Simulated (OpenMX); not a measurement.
# A series of single points on Be₂C

System: Be₂C (Fm-3m, 3 atoms in the cell).
Method: Kohn-Sham DFT of a periodic cell, PBE, OpenMX 2013 PBE set, no spin polarisation (OpenMX 3.8.5).

The 7 runs differ only in the geometry, by an even scaling of the cell at fixed fractional positions. The structure derives from an entry of the Crystallography Open Database.

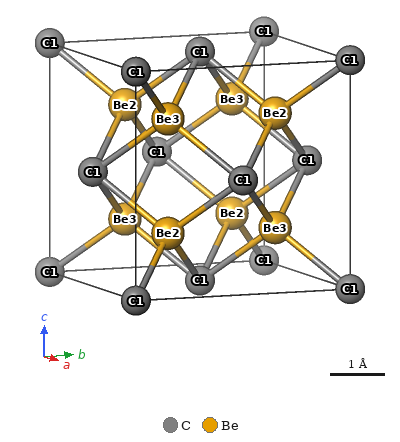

Figure 1. The structure of run 4 (ball-and-stick view of the cell 4 times as large as that of the calculation, set on its symmetry axes, seen slightly off an axis; atoms are numbered from 1 in the order of the input).

## Input of run 4
```
System.CurrrentDirectory             ./
System.Name                          Be2C
DATA.PATH                            ./DFT_DATA13
level.of.stdout                      1
level.of.fileout                     0
Species.Number                       2
<Definition.of.Atomic.Species
  C   C6.0-s2p2d1            C_PBE13
  Be  Be7.0-s2p2             Be_PBE13
Definition.of.Atomic.Species>

Atoms.Number                         3
Atoms.SpeciesAndCoordinates.Unit     FRAC
<Atoms.SpeciesAndCoordinates
    1  C     0.0000000000    0.0000000000    0.0000000000   2.000  2.000
    2  Be    0.7500000000    0.7500000000    0.7500000000   1.000  1.000
    3  Be    0.2500000000    0.2500000000    0.2500000000   1.000  1.000
Atoms.SpeciesAndCoordinates>

Atoms.UnitVectors.Unit               Ang
<Atoms.UnitVectors
     0.0000000000    2.1650000000    2.1650000000
     2.1650000000    0.0000000000    2.1650000000
     2.1650000000    2.1650000000    0.0000000000
Atoms.UnitVectors>

scf.XcType                           GGA-PBE
scf.SpinPolarization                 off
scf.ElectronicTemperature            580.226
scf.energycutoff                     300.0
scf.maxIter                          100
scf.EigenvalueSolver                 band
scf.Kgrid                            11 11 11
scf.Mixing.Type                      rmm-diisk
scf.Init.Mixing.Weight               0.05
scf.Min.Mixing.Weight                0.001
scf.Max.Mixing.Weight                0.3
scf.Mixing.History                   25
scf.Mixing.StartPulay                8
scf.criterion                        1.0e-8
scf.stress.tensor                    on
MD.Type                              nomd
```

Command:
```bash
openmx Be2C.dat -nt 1 > Be2C.std
```

Run 6 has the same physical settings and fractional positions; its lattice vectors (Å) are:
```
   0.000000    2.193490    2.193490
   2.193490    0.000000    2.193490
   2.193490    2.193490    0.000000
```

## Results, with one run withheld

| run | volume per atom (Å³) | free energy per atom, from the lowest run given (meV) | gap on the mesh (eV) |
| --- | --- | --- | --- |
| 1 | 6.359 | 15.81 | 2.09 |
| 2 | 6.495 | 6.61 | 2.05 |
| 3 | 6.630 | 1.44 | 2.00 |
| 4 | 6.765 | 0.00 | 1.95 |
| 5 | 6.901 | 1.96 | 1.90 |
| 6 | 7.036 | ? | ? |
| 7 | 7.171 | 14.72 | 1.82 |

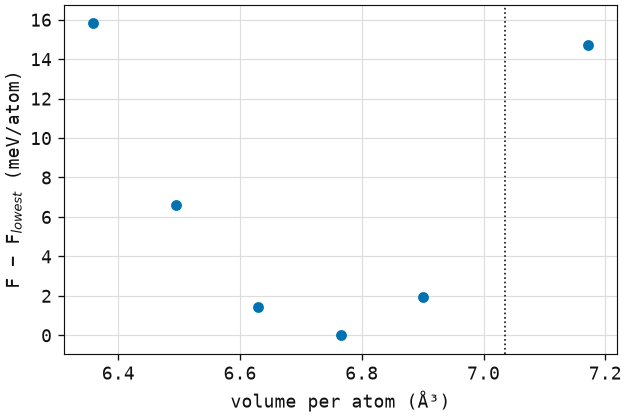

Figure 2. Free energy per atom of the runs given; the dotted line marks run 6.

Estimate the energy of run 6 from the others.

A cubic polynomial in V^(−2/3) (the Birch–Murnaghan form), fitted to the 6 runs given, misses them by at most 0.03 meV per atom. With x = V^(−2/3) − 0.28105 Å⁻², it reads F = 0.16645 + 284.2 x + 1.2107e+05 x² − 97101 x³ (meV per atom). At run 6 it gives 6.93 meV per atom, and the run itself gives 6.95. The fit has its minimum at 6.754 Å³ per atom, where V d²F/dV² gives 201 GPa: the bulk modulus at this level, since symmetry fixes the shape and the positions. The gap on the mesh goes, without turning, from 2.09 eV in run 1 to 1.82 eV in run 7; run 6 has 1.86 eV. These are gaps of this functional on this mesh, which can miss the band edges; they aren't the measured gap.

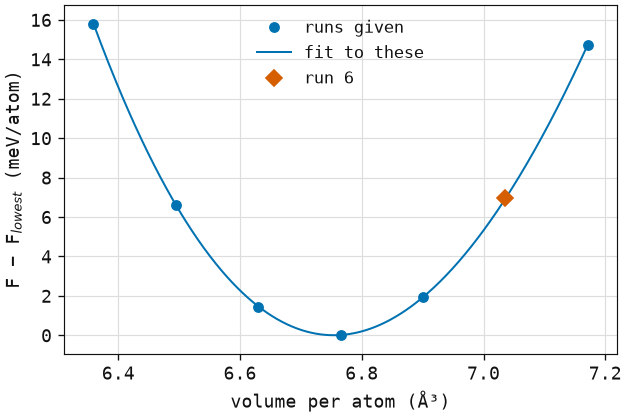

Figure 3. The fit and the withheld run.

## Some lines of the output (run 6)
```
[...]
  Cell_Volume =    142.440518002017 (Bohr^3)
        Total energy (Hartree) at MD = 1
   kloop=0
   kloop=1
   kloop=665
```

Notes: With a small basis of atomic orbitals these values can differ much from converged plane-wave results.

Cost: 7 timed runs behind this (PBE single point; inputs of 3 atoms) took 77 to 92 s of wall time each (median 80 s), on one thread of Arm Neoverse V2. The hosts were shared with other jobs.
